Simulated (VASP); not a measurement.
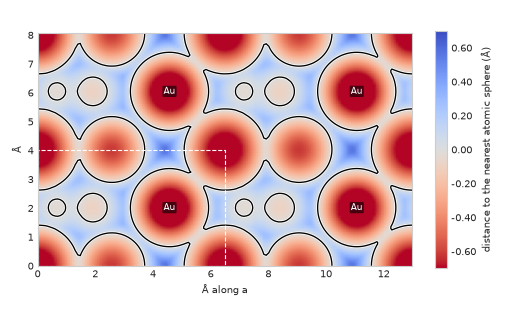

Map of the distance to the nearest atomic sphere in VAu$_{4}$ (I4/m, No. 87), computed on the section y = 0.091 (parallel to a and c; the dashed line is one cell). The black line marks the spheres' surfaces; positive values are empty space; unlabelled circles belong to atoms above or below the section.

The atoms' radii are covalent radii (Cordero): Au 1.36 Å, V 1.53 Å.

Origin of the cell: a cell listed in the Materials Project, as set up for an electronic-structure calculation.

```yaml
crystal:
  lattice:
    - [6.49105, 0.00000, 0.00000]
    - [0.00000, 6.49105, 0.00000]
    - [0.00000, 0.00000, 4.03006]
  atoms:
    - { symbol: Au, position: [0.10342, 0.29526, 0.50000] }
    - { symbol: Au, position: [0.89658, 0.70474, 0.50000] }
    - { symbol: Au, position: [0.79526, 0.39658, 0.00000] }
    - { symbol: Au, position: [0.20474, 0.60342, 0.00000] }
    - { symbol: V, position: [0.00000, 0.00000, 0.00000] }
    - { symbol: Au, position: [0.60342, 0.79526, 0.00000] }
    - { symbol: Au, position: [0.39658, 0.20474, 0.00000] }
    - { symbol: Au, position: [0.29526, 0.89658, 0.50000] }
    - { symbol: Au, position: [0.70474, 0.10342, 0.50000] }
    - { symbol: V, position: [0.50000, 0.50000, 0.50000] }
```

Question: Where is the largest hole in this section, and how large is it?

Answer: At 0.681, 0.091, 0.000 (fractional), where the distance reaches 0.63 Å; it is enclosed by 5 Au + 1 V in an octahedral arrangement. It is the largest hole of the crystal.

Question: How much of the crystal lies outside the spheres?

Answer: About 33 % of the cell's volume, and 34 % of this section's area.

Question: What can pass through?

Answer: The largest sphere that fits anywhere has a diameter of 1.25 Å; the largest that can travel through the crystal, about 0.7 Å.

Run time: the PBE single point behind this (5 atoms in its input) took 8.7 min (wall time) on one MPI rank of Intel Xeon 6975P-C (Granite Rapids). Launch command: `mpirun -np 1 vasp_std > vasp.out`. The host was shared with other jobs.
